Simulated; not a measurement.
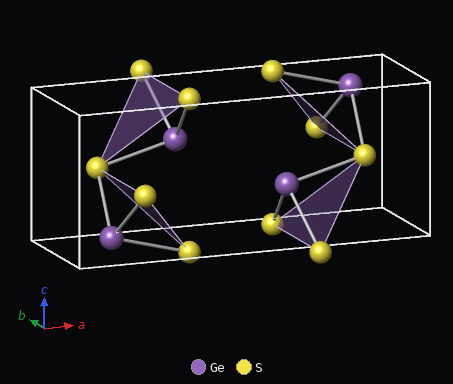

Polyhedral representation of a periodic structure, projected slightly off an axis. The conventional unit cell is drawn as a box. Some neighbours outside the box are added.

GeS, space group Pnma (No. 62), a = 10.608 Å, b = 3.608 Å, c = 4.422 Å, α = 90.00°, β = 90.00°, γ = 90.00°. The structure comes from a structure as deposited in the Crystallography Open Database. Earlier steps of the study may have refined or changed the cell and positions. The program was used for an electronic-structure calculation on it.

This one geometry was computed with an electronic-structure code (DFT, plane waves, PAW) at six levels of theory: dielectric-dependent PBE0 (fraction 1/eps_inf of PBE), PBE with spin-orbit coupling, PBE0, PBE, r2SCANh and HSE06.

**Which level gives the highest pressure at this volume, and what does that say about its equilibrium volume?**

Highest: PBE with spin-orbit coupling (2.3 GPa) and PBE (2.4 GPa), which points to the largest equilibrium volume. Lowest, with the smallest volume: PBE0 (0.4 GPa), r2SCANh (0.4 GPa) and HSE06 (0.5 GPa). Levels within 0.5 GPa of each other can't be told apart.

**How does the band gap change with the level of theory?**

PBE with spin-orbit coupling: a gap of 1.10 eV, direct; PBE: a gap of 1.10 eV, direct; dielectric-dependent PBE0 (fraction 1/eps_inf of PBE): a gap of 1.52 eV, direct; HSE06: a gap of 1.69 eV, direct; r2SCANh: a gap of 1.77 eV, direct; PBE0: a gap of 2.36 eV, direct.

**Collect the results in a table.**

| level | cutoff (eV) | k-mesh of the run's cell | gap (eV) | pressure (GPa) |
| --- | --- | --- | --- | --- |
| dielectric-dependent PBE0 (fraction 1/eps_inf of PBE) | 420 | 2×4×4 | 1.52 | 1.7 |
| PBE with spin-orbit coupling | 420 | 4×8×6 | 1.10 | 2.3 |
| PBE0 | 420 | 2×4×4 | 2.36 | 0.4 |
| PBE | 420 | 4×8×6 | 1.10 | 2.4 |
| r2SCANh | 500 | 2×4×4 | 1.77 | 0.4 |
| HSE06 | 420 | 2×4×4 | 1.69 | 0.5 |

Gaps are taken on the k-mesh, the band path or extra points of each run.

Run times: 6 timed runs behind this (inputs of 8 atoms) needed 14 s to 3.6 min of wall time each (median 2 min), on 4 threads of Arm Neoverse V2. Of these: PBE band structure, 14 s; HSE06 single point, 2 min; PBE0 single point, 2 min; r2SCANh single point, 2.5 min. Launch command: `dft run input.yaml --threads 4 --pin off --max-ram 7372MiB --backend cpu --events-out ev --progress --plain --runs-dir out`. Each time covers all that its run computed. The hosts were shared, and the program was a development build.
